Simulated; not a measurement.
## Electronic structure of CsCl in real space

The calculation's input:

```
crystal:
  lattice:
    - [-0.3705391844, 3.3348526595, 3.3348526595]
    - [3.3348526595, -0.3705391844, 3.3348526595]
    - [3.3348526595, 3.3348526595, -0.3705391844]
  atoms:
    - { symbol: Cs, position: [0.0, 0.0, 0.0] }
    - { symbol: Cl, position: [0.5, 0.5, 0.5] }
basis:
  ecutwfc: 420
kpoints:
  mp_grid: { grid: [6, 6, 6] }
hamiltonian:
  xc: lda
scf:
  occupations: { method: gaussian, width: 0.05 }
output:
  forces: true
  stress: true
  eigenvalues: true
  write_density: true
  write_potential: true
  elf: true
  volumetric_format: npy
```

Command:

```sh
dft run input.yaml --threads 1 --pin off --max-ram 2560MiB --backend cpu --events-out ev --progress --plain --runs-dir out
```

Below, planes, directions and counts refer to the conventional cell (a = 5.24 Å, b = 5.24 Å, c = 10.91 Å, α = 90.00°, β = 90.00°, γ = 120.00°).

Space group R-3m.

Level of theory: DFT LDA, scalar-relativistic, plane waves, PAW.

In a PAW calculation such maps are meaningful between the atoms, not at the nuclei.

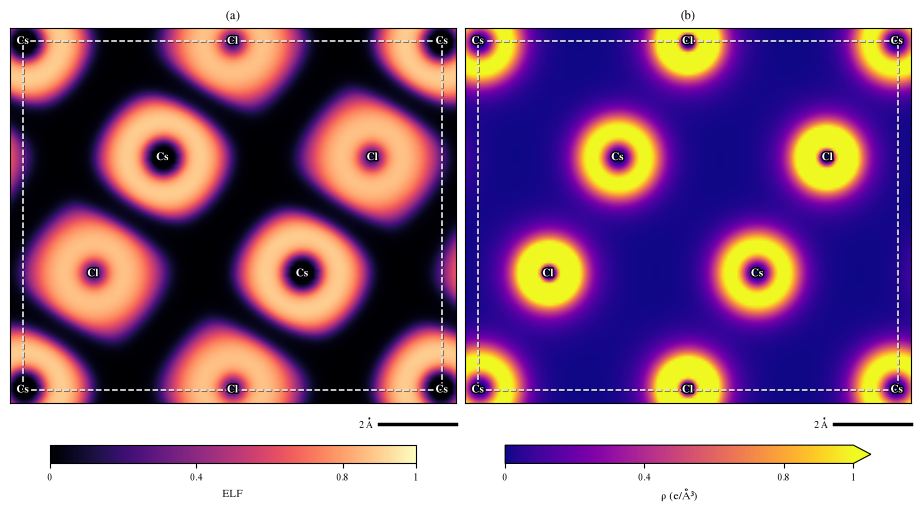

Figure 1. (a) electron localisation function; (b) valence charge density (pseudo) on the (110) plane of the conventional cell.

Q: What does the map show?

A:
- The section cuts through Cs and Cl sites.
- Cs–Cl (3.53 Å): the density is about 0.07 e/Å³ at the midpoint; the ELF is about 0.05 at the midpoint; a closed-shell, largely ionic contact.
- Between the atoms the lowest density in this plane is 0.004 e/Å³.
- The features right at Cs lie inside the PAW spheres, where the map follows smoothed inner orbitals and isn't to be read closely.

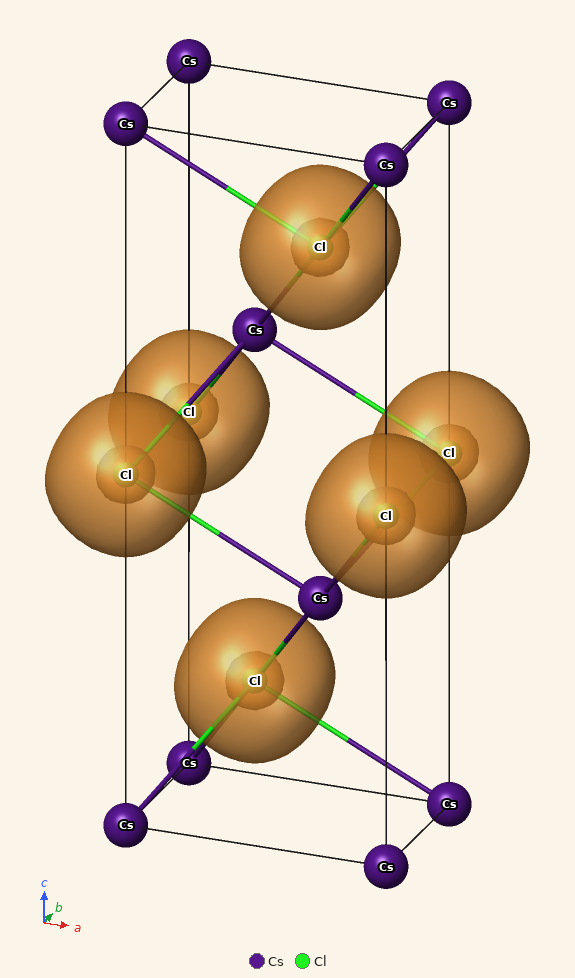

Figure 2. Isosurface of the ELF at 0.75 (orange), seen slightly off an axis. Only the valence region is drawn (cores and ρ < 0.01 e/Å³ removed). Sticks mark near contacts.

Q: What do the ELF domains correspond to?

A: The surface consists of three regions wrapped around Cl (the valence shell of each), counted in one cell of 6 atoms. Regions shared between cells count once.

Q: Metal or insulator at this level of theory?

A: It is gapped, with a Kohn–Sham gap of 4.3 eV on the k-point mesh (the band edges may lie off the mesh, which would make the gap smaller).

Run time: the LDA single point behind this (2 atoms in its input) took 2.6 s (wall time) on one thread of Arm Neoverse V2, with a peak memory of 0.31 GiB. The host was shared, so the time is rough. The program was a development build.
